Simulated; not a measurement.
Molecular dynamics, with input and output: CaF₂ (part 4 of 4)

CaF₂ (Fm-3m, 18 atoms in the cell); DFT PBEsol, scalar-relativistic, plane waves, PAW, no spin polarisation; cutoff 420 eV, 2×2×2 k-mesh, Fermi–Dirac smearing of 0.0689 eV. The structure derives from an entry of the Crystallography Open Database. Some settings of this run were made unusual or wrong on purpose.

Geometry of the input (Å; fractional positions):
```
-5.4987  -2.7493  -2.7493
-2.7493  -5.4987  2.7493
-5.4987  2.7493  2.7493
Ca 0.6667  0.6667  -0.0000
Ca 0.3333  0.3333  -0.0000
Ca 0.0000  0.0000  0.0000
Ca 0.8333  0.3333  0.5000
Ca 0.5000  1.0000  0.5000
Ca 0.1667  0.6667  0.5000
F  0.2917  0.6667  0.1250
F  0.9583  0.3333  0.1250
F  0.6250  -0.0000  0.1250
F  0.4583  0.3333  0.6250
F  0.1250  1.0000  0.6250
F  0.7917  0.6667  0.6250
F  0.5417  0.6667  0.3750
F  0.2083  0.3333  0.3750
F  0.8750  -0.0000  0.3750
F  0.7083  0.3333  0.8750
F  0.3750  0.0000  0.8750
F  0.0417  0.6667  0.8750
```

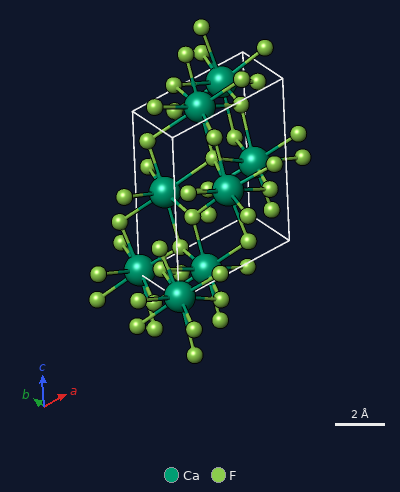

Figure 1. The geometry at step 25 of the log (ball-and-stick view of the cell of the calculation, seen slightly off an axis; bonded neighbours outside the cell are drawn too).

## Trajectory as extended XYZ, continued
```
18
Lattice="-5.4987 -2.7493 -2.7493 -2.7493 -5.4987 2.7493 -5.4987 2.7493 2.7493" Properties=species:S:1:pos:R:3:forces:R:3 step=20 time_fs=160.0 energy=-20404.31599 temperature=408.9 pressure_GPa=-1.52
Ca   -5.4451   -5.5834   -0.0263   -0.3784   0.1224  -0.0784
Ca   -2.9168   -2.8508    0.0052    0.3826   0.6633   0.2045
Ca   -0.0536    0.0036   -0.0016   -0.2831   0.1969   0.4037
Ca   -8.2127   -2.7032    0.0382    0.4215  -0.3146  -0.6354
Ca   -8.1153   -5.4125    2.8586   -0.6295  -0.5531  -0.9373
Ca   -5.5787   -2.6469    2.6952    0.5526  -0.6037   0.4485
F    -4.1490   -4.1892    1.3050    0.4621   0.3335  -0.0708
F    -6.8778   -4.2288   -1.2423   -0.2705   0.2214  -0.4996
F    -4.1560   -1.4024   -1.3745    0.1059  -0.0553   0.1890
F    -6.8895   -1.0974    1.4085   -0.0586  -0.8010  -0.0401
F    -6.7966   -4.2362    4.0584    0.0383   0.5081   0.1690
F    -9.4916   -4.1020    1.3001   -0.1106  -0.0680   0.5751
F    -6.5691   -4.1615    1.3087   -1.2221   0.5844   0.5577
F    -4.1727   -1.4684    1.4474    0.1081   0.3433  -0.4760
F    -6.8921   -1.3319   -1.3611    0.0717  -0.1177   0.0068
F    -9.7059   -1.4373    1.1761    0.2918   0.1488   0.6339
F    -6.8792    1.5298    1.4432    0.1054  -0.6295  -0.2566
F    -6.9834   -1.4781    4.1284    0.4128   0.0209  -0.1939
18
Lattice="-5.4987 -2.7493 -2.7493 -2.7493 -5.4987 2.7493 -5.4987 2.7493 2.7493" Properties=species:S:1:pos:R:3:forces:R:3 step=21 time_fs=168.0 energy=-20404.18412 temperature=350.5 pressure_GPa=-1.28
Ca   -5.4388   -5.5832   -0.0517   -0.5492   0.1785   0.2281
Ca   -2.9120   -2.8655   -0.0402    0.0283   0.9759   0.6387
Ca   -0.0726   -0.0111   -0.0047   -0.2348   0.3961   0.4669
Ca   -8.2078   -2.6804    0.0302    0.4329  -0.5311  -0.5220
Ca   -8.0989   -5.4108    2.8914   -0.7718  -0.6964  -1.2344
Ca   -5.5445   -2.6289    2.7168    0.4051  -0.7180   0.3613
F    -4.1077   -4.1417    1.3412    0.3116  -0.0430  -0.1626
F    -6.9145   -4.2376   -1.2251   -0.2579   0.1670  -0.5523
F    -4.1755   -1.3765   -1.3973    0.2362  -0.1091   0.2610
F    -6.9488   -1.0517    1.4302    0.2978  -1.1404  -0.2821
F    -6.7985   -4.2286    4.0432    0.2131   0.5781   0.3835
F    -9.4978   -4.1450    1.2858   -0.0332   0.0805   0.5198
F    -6.5394   -4.1086    1.3071   -1.1569   0.4886   0.4908
F    -4.2058   -1.4854    1.3916    0.1054   0.5156  -0.3202
F    -6.8885   -1.3998   -1.3296    0.0307   0.0441  -0.0172
F    -9.7633   -1.4604    1.1814    0.4655   0.0985   0.5550
F    -6.8599    1.4912    1.4474   -0.0225  -0.3015  -0.3846
F    -6.9640   -1.4871    4.1794    0.4997   0.0167  -0.4298
18
Lattice="-5.4987 -2.7493 -2.7493 -2.7493 -5.4987 2.7493 -5.4987 2.7493 2.7493" Properties=species:S:1:pos:R:3:forces:R:3 step=22 time_fs=176.0 energy=-20404.14977 temperature=335.5 pressure_GPa=-1.03
Ca   -5.4409   -5.5803   -0.0736   -0.6867   0.1720   0.4632
Ca   -2.9066   -2.8651   -0.0757   -0.2868   1.2060   0.9716
Ca   -0.0952   -0.0197   -0.0005   -0.0662   0.4397   0.3917
Ca   -8.1962   -2.6658    0.0142    0.2873  -0.6887  -0.2217
Ca   -8.0944   -5.4199    2.9053   -0.7566  -0.5528  -1.2878
Ca   -5.5040   -2.6220    2.7440    0.1979  -0.7502   0.1992
F    -4.0562   -4.0956    1.3721    0.0555  -0.3275  -0.1425
F    -6.9596   -4.2409   -1.2259   -0.1808   0.0845  -0.5322
F    -4.1873   -1.3542   -1.4116    0.2957  -0.1094   0.2666
F    -6.9983   -1.0431    1.4427    0.6530  -1.3869  -0.5668
F    -6.7936   -4.2023    4.0405    0.1980   0.4389   0.4326
F    -9.5051   -4.1854    1.2884    0.0579   0.2142   0.4281
F    -6.5472   -4.0399    1.3215   -0.9221   0.2747   0.2907
F    -4.2355   -1.4856    1.3253    0.0929   0.5186  -0.0302
F    -6.8839   -1.4663   -1.2985    0.1087   0.2679  -0.1389
F    -9.8055   -1.4804    1.2047    0.5575   0.1142   0.3958
F    -6.8413    1.4428    1.4391   -0.1110   0.0527  -0.3909
F    -6.9284   -1.4956    4.2164    0.5058   0.0320  -0.5286
18
Lattice="-5.4987 -2.7493 -2.7493 -2.7493 -5.4987 2.7493 -5.4987 2.7493 2.7493" Properties=species:S:1:pos:R:3:forces:R:3 step=23 time_fs=184.0 energy=-20404.23207 temperature=369.9 pressure_GPa=-0.85
Ca   -5.4536   -5.5748   -0.0883   -0.7135   0.0864   0.5787
Ca   -2.9057   -2.8461   -0.0963   -0.2321   1.1180   0.9252
Ca   -0.1189   -0.0215    0.0097    0.2041   0.3146   0.2010
Ca   -8.1802   -2.6617   -0.0052   -0.0055  -0.7624   0.2126
Ca   -8.1016   -5.4375    2.8993   -0.6576  -0.1441  -1.1487
Ca   -5.4605   -2.6266    2.7743   -0.0675  -0.7003  -0.0174
F    -4.0029   -4.0602    1.3983   -0.1975  -0.4512  -0.0694
F    -7.0106   -4.2415   -1.2439   -0.0561  -0.0144  -0.4788
F    -4.1895   -1.3355   -1.4172    0.2904  -0.0844   0.2031
F    -7.0267   -1.0796    1.4368    0.6635  -1.2570  -0.5555
F    -6.7822   -4.1617    4.0519    0.0358   0.1242   0.3381
F    -9.5106   -4.2189    1.3050    0.1539   0.3080   0.3228
F    -6.5850   -3.9622    1.3453   -0.6292  -0.0167   0.0549
F    -4.2621   -1.4689    1.2581    0.1488   0.3147   0.3437
F    -6.8758   -1.5241   -1.2720    0.2906   0.5371  -0.3554
F    -9.8296   -1.4966    1.2408    0.5423   0.2137   0.2147
F    -6.8262    1.3960    1.4181   -0.1742   0.3274  -0.2727
F    -6.8764   -1.5031    4.2363    0.4038   0.0865  -0.4969
18
Lattice="-5.4987 -2.7493 -2.7493 -2.7493 -5.4987 2.7493 -5.4987 2.7493 2.7493" Properties=species:S:1:pos:R:3:forces:R:3 step=24 time_fs=192.0 energy=-20404.33015 temperature=411.1 pressure_GPa=-0.75
Ca   -5.4773   -5.5679   -0.0942   -0.5904  -0.0170   0.5790
Ca   -2.9084   -2.8099   -0.1026    0.1389   0.6732   0.5430
Ca   -0.1393   -0.0184    0.0230    0.5201   0.0705  -0.0505
Ca   -8.1644   -2.6695   -0.0213   -0.3463  -0.6977   0.6084
Ca   -8.1189   -5.4573    2.8757   -0.6091   0.3107  -0.9240
Ca   -5.4180   -2.6420    2.8043   -0.3443  -0.5971  -0.2343
F    -3.9561   -4.0394    1.4223   -0.3738  -0.4209  -0.0176
F    -7.0634   -4.2426   -1.2775    0.1000  -0.0966  -0.4020
F    -4.1823   -1.3195   -1.4162    0.2476  -0.0525   0.0835
F    -7.0335   -1.1569    1.4128    0.3557  -0.6733  -0.2302
F    -6.7697   -4.1170    4.0742   -0.1108  -0.2085   0.2182
F    -9.5110   -4.2423    1.3321    0.2184   0.3578   0.1821
F    -6.6432   -3.8851    1.3709   -0.3222  -0.3791  -0.1312
F    -4.2840   -1.4420    1.2020    0.2871  -0.0029   0.7083
F    -6.8582   -1.5645   -1.2570    0.4259   0.7504  -0.5377
F    -9.8361   -1.5059    1.2839    0.4319   0.3410   0.0697
F    -6.8169    1.3600    1.3883   -0.2365   0.4636  -0.0788
F    -6.8112   -1.5077    4.2400    0.2077   0.1784  -0.3859
18
Lattice="-5.4987 -2.7493 -2.7493 -2.7493 -5.4987 2.7493 -5.4987 2.7493 2.7493" Properties=species:S:1:pos:R:3:forces:R:3 step=25 time_fs=200.0 energy=-20404.33321 temperature=412.8 pressure_GPa=-0.66
Ca   -5.5101   -5.5613   -0.0911   -0.3223  -0.0460   0.4933
Ca   -2.9090   -2.7633   -0.1006    0.4234   0.1064   0.1602
Ca   -0.1518   -0.0143    0.0355    0.8116  -0.2176  -0.3075
Ca   -8.1538   -2.6879   -0.0280   -0.5859  -0.4589   0.7353
Ca   -8.1456   -5.4724    2.8378   -0.5516   0.5544  -0.6063
Ca   -5.3808   -2.6666    2.8307   -0.5514  -0.4645  -0.4023
F    -3.9214   -4.0323    1.4458   -0.4544  -0.2978  -0.0276
F    -7.1129   -4.2468   -1.3242    0.2883  -0.0979  -0.2638
F    -4.1671   -1.3052   -1.4125    0.1836  -0.0173  -0.0475
F    -7.0287   -1.2561    1.3814    0.0912   0.1077   0.0998
F    -6.7607   -4.0792    4.1036   -0.1692  -0.4436   0.1263
F    -9.5044   -4.2541    1.3650    0.2026   0.3679  -0.0261
F    -6.7119   -3.8203    1.3923   -0.0034  -0.8216  -0.2067
F    -4.2964   -1.4153    1.1689    0.3846  -0.2195   0.9310
F    -6.8267   -1.5805   -1.2595    0.3248   0.7878  -0.5028
F    -9.8285   -1.5041    1.3293    0.2565   0.4183  -0.0089
F    -6.8152    1.3389    1.3559   -0.2867   0.4781   0.1188
F    -6.7392   -1.5065    4.2312   -0.0418   0.2642  -0.2651
18
Lattice="-5.4987 -2.7493 -2.7493 -2.7493 -5.4987 2.7493 -5.4987 2.7493 2.7493" Properties=species:S:1:pos:R:3:forces:R:3 step=26 time_fs=208.0 energy=-20404.24149 temperature=373.1 pressure_GPa=-0.54
Ca   -5.5478   -5.5554   -0.0804    0.0402   0.0457   0.3662
Ca   -2.9030   -2.7151   -0.0961    0.4425  -0.4095  -0.0953
Ca   -0.1518   -0.0135    0.0433    1.0103  -0.4698  -0.5187
Ca   -8.1523   -2.7135   -0.0235   -0.7002  -0.1325   0.5561
Ca   -8.1807   -5.4788    2.7905   -0.3389   0.4692  -0.1436
Ca   -5.3522   -2.6983    2.8509   -0.6518  -0.3050  -0.5081
F    -3.9014   -4.0349    1.4683   -0.4555  -0.1586  -0.0873
F    -7.1531   -4.2542   -1.3795    0.5223   0.0377  -0.0133
F    -4.1458   -1.2914   -1.4103    0.0891   0.0101  -0.1233
F    -7.0209   -1.3518    1.3532    0.0084   0.8238   0.2751
F    -6.7573   -4.0557    4.1371   -0.1603  -0.5359   0.0574
F    -9.4912   -4.2539    1.3971    0.0805   0.3608  -0.2982
F    -6.7807   -3.7822    1.4069    0.3159  -1.3013  -0.1623
F    -4.2964   -1.3956    1.1661    0.3218  -0.2051   0.9159
F    -6.7848   -1.5708   -1.2784    0.0102   0.6528  -0.2576
F    -9.8126   -1.4887    1.3744    0.0577   0.4142  -0.0361
F    -6.8229    1.3335    1.3273   -0.2926   0.4215   0.2597
F    -6.6687   -1.4968    4.2137   -0.2996   0.2820  -0.1865
18
Lattice="-5.4987 -2.7493 -2.7493 -2.7493 -5.4987 2.7493 -5.4987 2.7493 2.7493" Properties=species:S:1:pos:R:3:forces:R:3 step=27 time_fs=216.0 energy=-20404.13511 temperature=328.9 pressure_GPa=-0.41
Ca   -5.5850   -5.5488   -0.0641    0.4086   0.2297   0.2372
Ca   -2.8902   -2.6731   -0.0930    0.2538  -0.8209  -0.2669
Ca   -0.1362   -0.0200    0.0431    1.0445  -0.5877  -0.6213
Ca   -8.1615   -2.7411   -0.0103   -0.7355   0.1359   0.2655
Ca   -8.2211   -5.4781    2.7411    0.0191   0.1826   0.3970
Ca   -5.3335   -2.7348    2.8633   -0.6718  -0.1191  -0.5643
F    -3.8963   -4.0426    1.4880   -0.3990  -0.0631  -0.1593
F    -7.1763   -4.2603   -1.4352    0.7854   0.2920   0.3378
F    -4.1217   -1.2774   -1.4122   -0.0500  -0.0044  -0.1003
F    -7.0129   -1.4207    1.3339    0.0281   1.2420   0.3045
F    -6.7590   -4.0497    4.1725   -0.1248  -0.4917   0.0024
F    -9.4753   -4.2420    1.4196   -0.1250   0.3717  -0.5681
F    -6.8393   -3.7863    1.4162    0.5771  -1.6079  -0.0713
F    -4.2859   -1.3826    1.1931    0.1596  -0.0671   0.7141
F    -6.7424   -1.5400   -1.3056   -0.3026   0.4208  -0.0043
F    -9.7948   -1.4599    1.4184   -0.1121   0.3493  -0.0555
F    -6.8400    1.3417    1.3072   -0.2329   0.3334   0.3110
F    -6.6078   -1.4778    4.1902   -0.5224   0.2045  -0.1584
18
Lattice="-5.4987 -2.7493 -2.7493 -2.7493 -5.4987 2.7493 -5.4987 2.7493 2.7493" Properties=species:S:1:pos:R:3:forces:R:3 step=28 time_fs=224.0 energy=-20404.14846 temperature=336.3 pressure_GPa=-0.41
Ca   -5.6158   -5.5387   -0.0441    0.6878   0.4225   0.1080
Ca   -2.8735   -2.6439   -0.0941    0.0269  -1.0560  -0.3231
Ca   -0.1045   -0.0355    0.0333    0.8748  -0.4957  -0.5758
Ca   -8.1821   -2.7666    0.0069   -0.6455   0.2756   0.0709
Ca   -8.2612   -5.4745    2.6977    0.3636  -0.0896   0.8532
Ca   -5.3253   -2.7731    2.8670   -0.6500   0.0837  -0.5798
F    -3.9042   -4.0524    1.5025   -0.3024  -0.0319  -0.2207
F    -7.1739   -4.2570   -1.4799    0.9599   0.5315   0.6482
F    -4.0992   -1.2635   -1.4173   -0.2182  -0.0970   0.0091
F    -7.0040   -1.4493    1.3245    0.0337   1.1849   0.2341
F    -6.7649   -4.0597    4.2079   -0.0882  -0.3599  -0.0452
F    -9.4635   -4.2180    1.4235   -0.3230   0.3850  -0.7092
F    -6.8791   -3.8428    1.4233    0.7043  -1.4699  -0.0498
F    -4.2703   -1.3718    1.2433    0.0401   0.0325   0.4428
F    -6.7099   -1.4954   -1.3330   -0.4717   0.1299   0.1100
F    -9.7807   -1.4196    1.4605   -0.2072   0.2548  -0.0981
F    -6.8648    1.3608    1.2972   -0.1100   0.2310   0.2674
F    -6.5640   -1.4523    4.1615   -0.6750   0.0687  -0.1422
18
Lattice="-5.4987 -2.7493 -2.7493 -2.7493 -5.4987 2.7493 -5.4987 2.7493 2.7493" Properties=species:S:1:pos:R:3:forces:R:3 step=29 time_fs=232.0 energy=-20404.31839 temperature=409.1 pressure_GPa=-0.62
Ca   -5.6360   -5.5220   -0.0224    0.8159   0.5153  -0.0409
Ca   -2.8563   -2.6309   -0.1002   -0.0373  -1.0138  -0.1553
Ca   -0.0593   -0.0587    0.0147    0.5381  -0.2148  -0.4112
Ca   -8.2126   -2.7878    0.0253   -0.3935   0.2968  -0.0123
Ca   -8.2957   -5.4724    2.6675    0.5367  -0.2198   1.0868
Ca   -5.3270   -2.8101    2.8617   -0.5954   0.2841  -0.5488
F    -3.9218   -4.0632    1.5099   -0.1875  -0.0428  -0.2726
F    -7.1404   -4.2364   -1.5036    0.8791   0.5812   0.7283
F    -4.0838   -1.2527   -1.4221   -0.3594  -0.2640   0.1387
F    -6.9939   -1.4393    1.3228   -0.0251   0.7937   0.1161
F    -6.7736   -4.0813    4.2419   -0.0549  -0.2029  -0.1090
F    -9.4622   -4.1815    1.4045   -0.3948   0.3076  -0.5887
F    -6.8960   -3.9470    1.4287    0.6783  -0.9088  -0.1080
F    -4.2533   -1.3600    1.3079    0.0096   0.0422   0.1607
F    -6.6928   -1.4467   -1.3568   -0.5111  -0.1515   0.1107
F    -9.7733   -1.3712    1.4994   -0.2065   0.1423  -0.1635
F    -6.8931    1.3874    1.2959    0.0508   0.1149   0.1551
F    -6.5421   -1.4245    4.1283   -0.7430  -0.0598  -0.0859
18
Lattice="-5.4987 -2.7493 -2.7493 -2.7493 -5.4987 2.7493 -5.4987 2.7493 2.7493" Properties=species:S:1:pos:R:3:forces:R:3 step=30 time_fs=240.0 energy=-20404.49449 temperature=483.5 pressure_GPa=-0.87
Ca   -5.6437   -5.4974   -0.0014    0.8017   0.4122  -0.2065
Ca   -2.8398   -2.6335   -0.1086    0.0867  -0.7291   0.1833
Ca   -0.0059   -0.0852   -0.0103    0.1152   0.1757  -0.1803
Ca   -8.2492   -2.8045    0.0434   -0.0259   0.2869  -0.1241
Ca   -8.3219   -5.4736    2.6541    0.5062  -0.2411   1.0741
Ca   -5.3379   -2.8427    2.8480   -0.4944   0.4516  -0.4659
F    -3.9456   -4.0755    1.5083   -0.0834  -0.0523  -0.3161
F    -7.0783   -4.1969   -1.5035    0.5488   0.4204   0.5831
F    -4.0801   -1.2505   -1.4224   -0.4020  -0.4484   0.2014
F    -6.9847   -1.4036    1.3248   -0.1083   0.3555  -0.0006
F    -6.7840   -4.1095    4.2724   -0.0136  -0.0696  -0.2240
F    -9.4738   -4.1350    1.3662   -0.3331   0.0803  -0.1852
F    -6.8909   -4.0808    1.4306    0.5189  -0.1465  -0.1207
F    -4.2360   -1.3467    1.3777    0.0156  -0.0187  -0.1249
F    -6.6922   -1.4029   -1.3770   -0.4894  -0.3132   0.0950
F    -9.7726   -1.3180    1.5331   -0.1201  -0.0010  -0.2348
F    -6.9197    1.4177    1.2996    0.2119  -0.0152   0.0266
F    -6.5443   -1.3986    4.0922   -0.7349  -0.1476   0.0197
```

Timing: the PBEsol dynamics run behind this (18 atoms in its input) took 2.2 min (wall time) on 4 threads (processor not recorded). Launch command: `dft run input.yaml --threads 4 --pin off --max-ram 5120MiB --backend cpu --events-out ev --progress --plain --runs-dir out`. The program was a development build.
